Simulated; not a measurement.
# Field-gradient calculation of MnC₅₃ (charge −2) (part 2 of 3)

Continued. System: MnC₅₃ (defect cell, 54 atoms in the cell, total charge −2). Method: DFT, PBE, plane waves, PAW, spin-polarised; cutoff 120 eV, 3×3×3 k-mesh, Fermi–Dirac smearing of 0.01 eV, collinear spins. The structure derives from an entry of the Crystallography Open Database. Some settings of this run were made unusual or wrong on purpose.

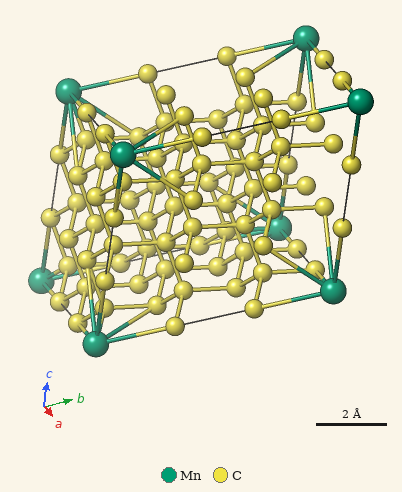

Fig. 1: The structure as given in the input (ball-and-stick view of the cell of the calculation, seen slightly off an axis).

### Output, continued
```
--- Per-component energies (eV) ---
  E_band       = 925.081720
  E_kinetic    = 5272.494409
  E_local      = -4811.879432  (includes V_loc(G=0)·N_el)
  E_nonlocal   = 1195.380709
  E_hartree    = 1637.392068
  E_xc         = -2871.534130
  E_vxc        = -3584.578626  (∫ρ·V_xc dr)
  E_paw        = -6332.399895  (= ΣΔE_a)
  E_vpaw       = -421.047484  (= ΣTr[D̂ρ^β])
  E_aug_tail   = -0.070457  (compensation charges beyond the density's cutoff)
  E_ewald      = -10725.135739
  E_smearing   = -0.006899  (= −TS)
  E_closure    = -0.000000  (closes the sum)
  E_deformation_potential = -44.543775  (in the stress; not in F)
  Σ components = -16635.759367   (vs F -16635.759367, Δ=0.00e0)
--- Forces (eV/Å), atoms counted from 1 ---
  atom   1  Mn     0.00000000    -0.00000000    -0.00000000
  atom   2  C     -0.20388760    -0.20388760    -0.06081676
  atom   3  C      0.20388760     0.20388760    -0.06081676
  atom   4  C     -0.20388760    -0.06081676    -0.20388760
  atom   5  C     -0.02440813     0.02440813     0.02440813
  atom   6  C      0.06081676     0.20388760    -0.20388760
  atom   7  C      0.20388760    -0.06081676     0.20388760
  atom   8  C      0.06081676    -0.20388760     0.20388760
  atom   9  C     -0.12972177     0.12972177     0.12972177
  atom  10  C     -0.06081676    -0.20388760    -0.20388760
  atom  11  C      0.02440813    -0.02440813     0.02440813
  atom  12  C      0.20388760     0.06081676    -0.20388760
  atom  13  C      0.02440813     0.02440813    -0.02440813
  atom  14  C     -0.02440813    -0.02440813    -0.02440813
  atom  15  C      0.00000000    -0.00000000    -0.16067834
  atom  16  C      0.20388760    -0.20388760     0.06081676
  atom  17  C      0.00000000    -0.16067834     0.00000000
  atom  18  C      0.16067834    -0.00000000    -0.00000000
  atom  19  C     -0.06081676     0.20388760     0.20388760
  atom  20  C     -0.20388760     0.06081676     0.20388760
  atom  21  C      0.12972177    -0.12972177     0.12972177
  atom  22  C     -0.20388760     0.20388760     0.06081676
  atom  23  C     -0.16067834    -0.00000000    -0.00000000
  atom  24  C      0.00000000     0.16067834     0.00000000
  atom  25  C      0.12972177     0.12972177    -0.12972177
  atom  26  C      0.00000000    -0.00000000     0.16067834
  atom  27  C     -0.12972177    -0.12972177    -0.12972177
  atom  28  C     -1.86963215    -1.86963215    -1.86963215
  atom  29  C     -0.00000000     0.00000000    -0.18291227
  atom  30  C      1.86963215     1.86963215    -1.86963215
  atom  31  C     -0.00000000    -0.18291227    -0.00000000
  atom  32  C      0.18291227    -0.00000000    -0.00000000
  atom  33  C      0.08922887    -0.08922887     0.09475617
  atom  34  C      1.86963215    -1.86963215     1.86963215
  atom  35  C      0.08922887     0.09475617    -0.08922887
  atom  36  C     -0.09475617    -0.08922887    -0.08922887
  atom  37  C     -0.18291227     0.00000000     0.00000000
  atom  38  C     -0.00000000     0.18291227     0.00000000
  atom  39  C     -0.08922887     0.08922887     0.09475617
  atom  40  C     -0.00000000    -0.00000000     0.18291227
  atom  41  C     -0.08131379    -0.08131379    -0.08131379
  atom  42  C      0.08131379     0.08131379    -0.08131379
  atom  43  C     -0.08922887     0.09475617     0.08922887
  atom  44  C      0.08131379    -0.08131379     0.08131379
  atom  45  C     -0.09475617     0.08922887     0.08922887
  atom  46  C     -1.86963215     1.86963215     1.86963215
  atom  47  C      0.09475617     0.08922887    -0.08922887
  atom  48  C     -0.08922887    -0.09475617    -0.08922887
  atom  49  C      0.09475617    -0.08922887     0.08922887
  atom  50  C     -0.08131379     0.08131379     0.08131379
  atom  51  C      0.08922887    -0.09475617     0.08922887
  atom  52  C     -0.08922887    -0.08922887    -0.09475617
  atom  53  C      0.08922887     0.08922887    -0.09475617
  atom  54  C     -0.00000000     0.00000000    -0.00000000
  max |Σ_I F_I| component: 2.17e-15 eV/Å
--- Stress (GPa, compression-positive) ---
       26.705977      -0.000000      -0.000000
       -0.000000      26.705977       0.000000
       -0.000000       0.000000      26.705977
  P = ⅓ Tr σ = 26.7060 GPa (267.060 kbar)
--- PAW observables at the nuclei: V_zz in 10²¹ V/m², potentials from the cell's mean, atoms counted from 1 ---
  atom   1  Mn V_zz =    -0.000000   η = 0.0000   by run symmetry: forbidden   C_q = -0.0000 MHz
            electrostatic potential = -2973.758213 V   contact ρ = none   contact ρ_s (e/Å³): all electrons none: solve_failed, valence +0.167594
  atom   2  C  V_zz =    -0.108333   η = 0.3395   by run symmetry: allowed
            electrostatic potential = -413.474897 V   contact ρ = 869.962858 e/Å³   contact ρ_s (e/Å³): all electrons +0.057324, valence +0.059177
  atom   3  C  V_zz =    -0.108333   η = 0.3395   by run symmetry: allowed
            electrostatic potential = -413.474897 V   contact ρ = 869.962858 e/Å³   contact ρ_s (e/Å³): all electrons +0.057324, valence +0.059177
  atom   4  C  V_zz =    -0.108333   η = 0.3395   by run symmetry: allowed
            electrostatic potential = -413.474897 V   contact ρ = 869.962858 e/Å³   contact ρ_s (e/Å³): all electrons +0.057324, valence +0.059177
  atom   5  C  V_zz =    +0.047937   η = 0.0000   by run symmetry: allowed
            electrostatic potential = -413.189028 V   contact ρ = 869.638719 e/Å³   contact ρ_s (e/Å³): all electrons +0.030911, valence +0.031344
  atom   6  C  V_zz =    -0.108333   η = 0.3395   by run symmetry: allowed
            electrostatic potential = -413.474897 V   contact ρ = 869.962858 e/Å³   contact ρ_s (e/Å³): all electrons +0.057324, valence +0.059177
  atom   7  C  V_zz =    -0.108333   η = 0.3395   by run symmetry: allowed
            electrostatic potential = -413.474897 V   contact ρ = 869.962858 e/Å³   contact ρ_s (e/Å³): all electrons +0.057324, valence +0.059177
  atom   8  C  V_zz =    -0.108333   η = 0.3395   by run symmetry: allowed
            electrostatic potential = -413.474897 V   contact ρ = 869.962858 e/Å³   contact ρ_s (e/Å³): all electrons +0.057324, valence +0.059177
  atom   9  C  V_zz =    +0.050426   η = 0.0000   by run symmetry: allowed
            electrostatic potential = -413.093107 V   contact ρ = 869.606337 e/Å³   contact ρ_s (e/Å³): all electrons +0.023296, valence +0.023836
  atom  10  C  V_zz =    -0.108333   η = 0.3395   by run symmetry: allowed
            electrostatic potential = -413.474897 V   contact ρ = 869.962858 e/Å³   contact ρ_s (e/Å³): all electrons +0.057324, valence +0.059177
  atom  11  C  V_zz =    +0.047937   η = 0.0000   by run symmetry: allowed
            electrostatic potential = -413.189028 V   contact ρ = 869.638719 e/Å³   contact ρ_s (e/Å³): all electrons +0.030911, valence +0.031344
  atom  12  C  V_zz =    -0.108333   η = 0.3395   by run symmetry: allowed
            electrostatic potential = -413.474897 V   contact ρ = 869.962858 e/Å³   contact ρ_s (e/Å³): all electrons +0.057324, valence +0.059177
  atom  13  C  V_zz =    +0.047937   η = 0.0000   by run symmetry: allowed
            electrostatic potential = -413.189028 V   contact ρ = 869.638719 e/Å³   contact ρ_s (e/Å³): all electrons +0.030911, valence +0.031344
  atom  14  C  V_zz =    +0.047937   η = 0.0000   by run symmetry: allowed
            electrostatic potential = -413.189028 V   contact ρ = 869.638719 e/Å³   contact ρ_s (e/Å³): all electrons +0.030911, valence +0.031344
  atom  15  C  V_zz =    -0.037478   η = 0.5006   by run symmetry: allowed
            electrostatic potential = -413.120208 V   contact ρ = 869.611425 e/Å³   contact ρ_s (e/Å³): all electrons +0.031112, valence +0.032218
  atom  16  C  V_zz =    -0.108333   η = 0.3395   by run symmetry: allowed
            electrostatic potential = -413.474897 V   contact ρ = 869.962858 e/Å³   contact ρ_s (e/Å³): all electrons +0.057324, valence +0.059177
  atom  17  C  V_zz =    -0.037478   η = 0.5006   by run symmetry: allowed
            electrostatic potential = -413.120208 V   contact ρ = 869.611425 e/Å³   contact ρ_s (e/Å³): all electrons +0.031112, valence +0.032218
  atom  18  C  V_zz =    -0.037478   η = 0.5006   by run symmetry: allowed
            electrostatic potential = -413.120208 V   contact ρ = 869.611425 e/Å³   contact ρ_s (e/Å³): all electrons +0.031112, valence +0.032218
  atom  19  C  V_zz =    -0.108333   η = 0.3395   by run symmetry: allowed
            electrostatic potential = -413.474897 V   contact ρ = 869.962858 e/Å³   contact ρ_s (e/Å³): all electrons +0.057324, valence +0.059177
  atom  20  C  V_zz =    -0.108333   η = 0.3395   by run symmetry: allowed
            electrostatic potential = -413.474897 V   contact ρ = 869.962858 e/Å³   contact ρ_s (e/Å³): all electrons +0.057324, valence +0.059177
  atom  21  C  V_zz =    +0.050426   η = 0.0000   by run symmetry: allowed
            electrostatic potential = -413.093107 V   contact ρ = 869.606337 e/Å³   contact ρ_s (e/Å³): all electrons +0.023296, valence +0.023836
  atom  22  C  V_zz =    -0.108333   η = 0.3395   by run symmetry: allowed
            electrostatic potential = -413.474897 V   contact ρ = 869.962858 e/Å³   contact ρ_s (e/Å³): all electrons +0.057324, valence +0.059177
  atom  23  C  V_zz =    -0.037478   η = 0.5006   by run symmetry: allowed
            electrostatic potential = -413.120208 V   contact ρ = 869.611425 e/Å³   contact ρ_s (e/Å³): all electrons +0.031112, valence +0.032218
  atom  24  C  V_zz =    -0.037478   η = 0.5006   by run symmetry: allowed
            electrostatic potential = -413.120208 V   contact ρ = 869.611425 e/Å³   contact ρ_s (e/Å³): all electrons +0.031112, valence +0.032218
  atom  25  C  V_zz =    +0.050426   η = 0.0000   by run symmetry: allowed
            electrostatic potential = -413.093107 V   contact ρ = 869.606337 e/Å³   contact ρ_s (e/Å³): all electrons +0.023296, valence +0.023836
  atom  26  C  V_zz =    -0.037478   η = 0.5006   by run symmetry: allowed
            electrostatic potential = -413.120208 V   contact ρ = 869.611425 e/Å³   contact ρ_s (e/Å³): all electrons +0.031112, valence +0.032218
  atom  27  C  V_zz =    +0.050426   η = 0.0000   by run symmetry: allowed
            electrostatic potential = -413.093107 V   contact ρ = 869.606337 e/Å³   contact ρ_s (e/Å³): all electrons +0.023296, valence +0.023836
  atom  28  C  V_zz =    -2.470000   η = 0.0000   by run symmetry: allowed
            electrostatic potential = -414.965533 V   contact ρ = 869.615413 e/Å³   contact ρ_s (e/Å³): all electrons +0.019044, valence +0.024036
  atom  29  C  V_zz =    +0.109088   η = 0.2471   by run symmetry: allowed
            electrostatic potential = -413.423045 V   contact ρ = 869.949646 e/Å³   contact ρ_s (e/Å³): all electrons +0.175592, valence +0.181492
  atom  30  C  V_zz =    -2.470000   η = 0.0000   by run symmetry: allowed
            electrostatic potential = -414.965533 V   contact ρ = 869.615413 e/Å³   contact ρ_s (e/Å³): all electrons +0.019044, valence +0.024036
  atom  31  C  V_zz =    +0.109088   η = 0.2471   by run symmetry: allowed
            electrostatic potential = -413.423045 V   contact ρ = 869.949646 e/Å³   contact ρ_s (e/Å³): all electrons +0.175592, valence +0.181492
  atom  32  C  V_zz =    +0.109088   η = 0.2471   by run symmetry: allowed
            electrostatic potential = -413.423045 V   contact ρ = 869.949646 e/Å³   contact ρ_s (e/Å³): all electrons +0.175592, valence +0.181492
  atom  33  C  V_zz =    -0.075291   η = 0.5577   by run symmetry: allowed
            electrostatic potential = -413.305257 V   contact ρ = 869.711612 e/Å³   contact ρ_s (e/Å³): all electrons +0.056719, valence +0.058267
  atom  34  C  V_zz =    -2.470000   η = 0.0000   by run symmetry: allowed
            electrostatic potential = -414.965533 V   contact ρ = 869.615413 e/Å³   contact ρ_s (e/Å³): all electrons +0.019044, valence +0.024036
  atom  35  C  V_zz =    -0.075291   η = 0.5577   by run symmetry: allowed
            electrostatic potential = -413.305257 V   contact ρ = 869.711612 e/Å³   contact ρ_s (e/Å³): all electrons +0.056719, valence +0.058267
  atom  36  C  V_zz =    -0.075291   η = 0.5577   by run symmetry: allowed
            electrostatic potential = -413.305257 V   contact ρ = 869.711612 e/Å³   contact ρ_s (e/Å³): all electrons +0.056719, valence +0.058267
  atom  37  C  V_zz =    +0.109088   η = 0.2471   by run symmetry: allowed
            electrostatic potential = -413.423045 V   contact ρ = 869.949646 e/Å³   contact ρ_s (e/Å³): all electrons +0.175592, valence +0.181492
  atom  38  C  V_zz =    +0.109088   η = 0.2471   by run symmetry: allowed
            electrostatic potential = -413.423045 V   contact ρ = 869.949646 e/Å³   contact ρ_s (e/Å³): all electrons +0.175592, valence +0.181492
  atom  39  C  V_zz =    -0.075291   η = 0.5577   by run symmetry: allowed
            electrostatic potential = -413.305257 V   contact ρ = 869.711612 e/Å³   contact ρ_s (e/Å³): all electrons +0.056719, valence +0.058267
  atom  40  C  V_zz =    +0.109088   η = 0.2471   by run symmetry: allowed
            electrostatic potential = -413.423045 V   contact ρ = 869.949646 e/Å³   contact ρ_s (e/Å³): all electrons +0.175592, valence +0.181492
  atom  41  C  V_zz =    +0.041178   η = 0.0000   by run symmetry: allowed
            electrostatic potential = -413.121488 V   contact ρ = 869.634251 e/Å³   contact ρ_s (e/Å³): all electrons +0.051543, valence +0.052846
  atom  42  C  V_zz =    +0.041178   η = 0.0000   by run symmetry: allowed
            electrostatic potential = -413.121488 V   contact ρ = 869.634251 e/Å³   contact ρ_s (e/Å³): all electrons +0.051543, valence +0.052846
  atom  43  C  V_zz =    -0.075291   η = 0.5577   by run symmetry: allowed
            electrostatic potential = -413.305257 V   contact ρ = 869.711612 e/Å³   contact ρ_s (e/Å³): all electrons +0.056719, valence +0.058267
  atom  44  C  V_zz =    +0.041178   η = 0.0000   by run symmetry: allowed
            electrostatic potential = -413.121488 V   contact ρ = 869.634251 e/Å³   contact ρ_s (e/Å³): all electrons +0.051543, valence +0.052846
  atom  45  C  V_zz =    -0.075291   η = 0.5577   by run symmetry: allowed
            electrostatic potential = -413.305257 V   contact ρ = 869.711612 e/Å³   contact ρ_s (e/Å³): all electrons +0.056719, valence +0.058267
  atom  46  C  V_zz =    -2.470000   η = 0.0000   by run symmetry: allowed
            electrostatic potential = -414.965533 V   contact ρ = 869.615413 e/Å³   contact ρ_s (e/Å³): all electrons +0.019044, valence +0.024036
  atom  47  C  V_zz =    -0.075291   η = 0.5577   by run symmetry: allowed
            electrostatic potential = -413.305257 V   contact ρ = 869.711612 e/Å³   contact ρ_s (e/Å³): all electrons +0.056719, valence +0.058267
  atom  48  C  V_zz =    -0.075291   η = 0.5577   by run symmetry: allowed
            electrostatic potential = -413.305257 V   contact ρ = 869.711612 e/Å³   contact ρ_s (e/Å³): all electrons +0.056719, valence +0.058267
  atom  49  C  V_zz =    -0.075291   η = 0.5577   by run symmetry: allowed
            electrostatic potential = -413.305257 V   contact ρ = 869.711612 e/Å³   contact ρ_s (e/Å³): all electrons +0.056719, valence +0.058267
  atom  50  C  V_zz =    +0.041178   η = 0.0000   by run symmetry: allowed
            electrostatic potential = -413.121488 V   contact ρ = 869.634251 e/Å³   contact ρ_s (e/Å³): all electrons +0.051543, valence +0.052846
  atom  51  C  V_zz =    -0.075291   η = 0.5577   by run symmetry: allowed
            electrostatic potential = -413.305257 V   contact ρ = 869.711612 e/Å³   contact ρ_s (e/Å³): all electrons +0.056719, valence +0.058267
  atom  52  C  V_zz =    -0.075291   η = 0.5577   by run symmetry: allowed
            electrostatic potential = -413.305257 V   contact ρ = 869.711612 e/Å³   contact ρ_s (e/Å³): all electrons +0.056719, valence +0.058267
  atom  53  C  V_zz =    -0.075291   η = 0.5577   by run symmetry: allowed
            electrostatic potential = -413.305257 V   contact ρ = 869.711612 e/Å³   contact ρ_s (e/Å³): all electrons +0.056719, valence +0.058267
  atom  54  C  V_zz =    -0.000000   η = 0.0000   by run symmetry: forbidden
            electrostatic potential = -413.092984 V   contact ρ = 869.719868 e/Å³   contact ρ_s (e/Å³): all electrons +0.096672, valence +0.099391
--- Band table (eV; the first three rows and the last of 8) ---
```

Timing: the run behind this (54 atoms in its input) took 36 s of wall time on one thread of Arm Neoverse V2. The command was `dft run input.yaml --threads 1 --pin off --max-ram 3072MiB --backend cpu --events-out ev --progress --plain --runs-dir out`. The host was shared with other jobs. The program was a development build.
